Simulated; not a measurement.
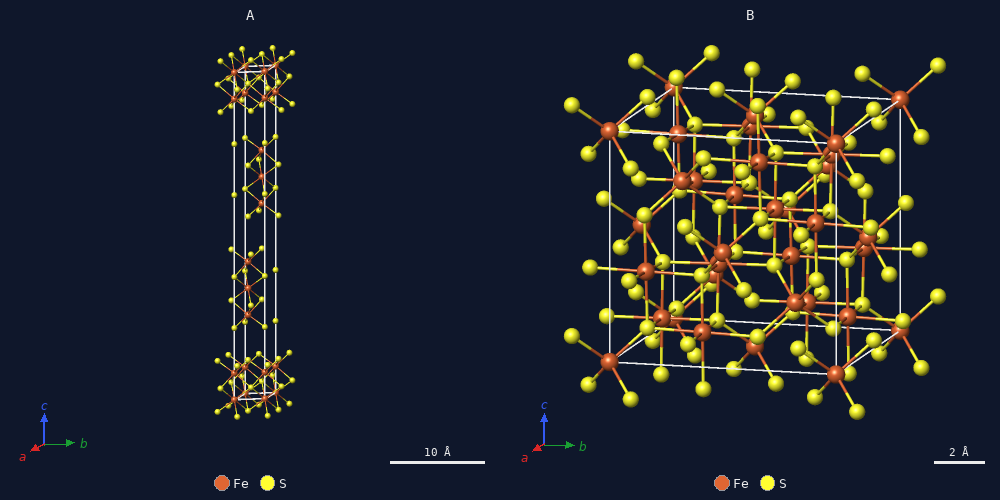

Two structures of Fe3S4, each relaxed to rest (conventional cells in solid outline, small ones repeated, not to one scale). Method: DFT PBE, scalar-relativistic, plane waves, PAW, with collinear spins.

Question: What structure does each panel show?

Answer: A: 21 atoms a cell on a rhombohedral (trigonal R) lattice, R-3m. B: 56 atoms a cell on a face-centred cubic lattice, Fd-3m.

Question: What is the energy order of the two?

Answer: B is lower, by 92 meV/atom at this level of theory (energies at zero smearing). Volumes: A 16.0, B 15.2 Å³/atom.

Of two timed runs behind this (PBE cell relaxation), the shorter took 1.8 min of wall time and the longer 7.8 min, on 1 to 4 threads of Arm Neoverse V2 or Intel Xeon 6975P-C (Granite Rapids). Shared hosts; development build.
